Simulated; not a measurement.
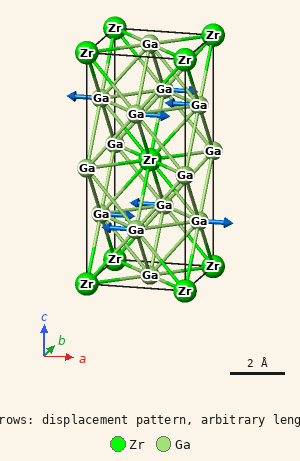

One vibrational mode of a crystal of ZrGa3 at the zone centre. The blue arrows are the displacements of the atoms (eigenvector over the root of the mass), of arbitrary overall length and sign. The picture is a ball-and-stick view of the conventional cell (2 times the calculation's cell), seen slightly off an axis. Lengths and directions refer to the drawn axes.

These are results of DFT LDA, scalar-relativistic, plane waves, PAW, not measurements.

Input
```yaml
crystal:
  lattice:
    - [-1.9139060794, 1.9139060794, 4.4728685332]
    - [1.9139060794, -1.9139060794, 4.4728685332]
    - [1.9139060794, 1.9139060794, -4.4728685332]
  atoms:
    - { symbol: Zr, position: [0.0, 0.0, 0.0] }
    - { symbol: Ga, position: [0.5, 0.5, 0.0] }
    - { symbol: Ga, position: [0.75, 0.25, 0.5] }
    - { symbol: Ga, position: [0.25, 0.75, 0.5] }
basis:
  ecutwfc: 420
kpoints:
  mp_grid: { grid: [14, 14, 14] }
hamiltonian:
  xc: lda
scf:
  occupations: { method: fermi_dirac, width: 0.15 }
output:
  eigenvalues: true
phonons:
  method: dfpt
  eigenvectors: true
```

Run as
```bash
dft run input.yaml --threads 1 --pin off --max-ram 3072MiB --backend cpu --events-out ev --progress --plain --runs-dir out
```

The frequencies depend somewhat on the k-mesh and the smearing.

Question: Describe the mode and give its frequency.

Answer: This is the E_g mode (doubly degenerate; one member of the set is drawn) at 168 cm⁻¹, optical level 4 of 6, counted from below, Raman-active by symmetry. The Zr and Ga (2b) atoms stay at rest; all motion is along a; atoms of one kind move against one another, with no net shift of their sublattice.
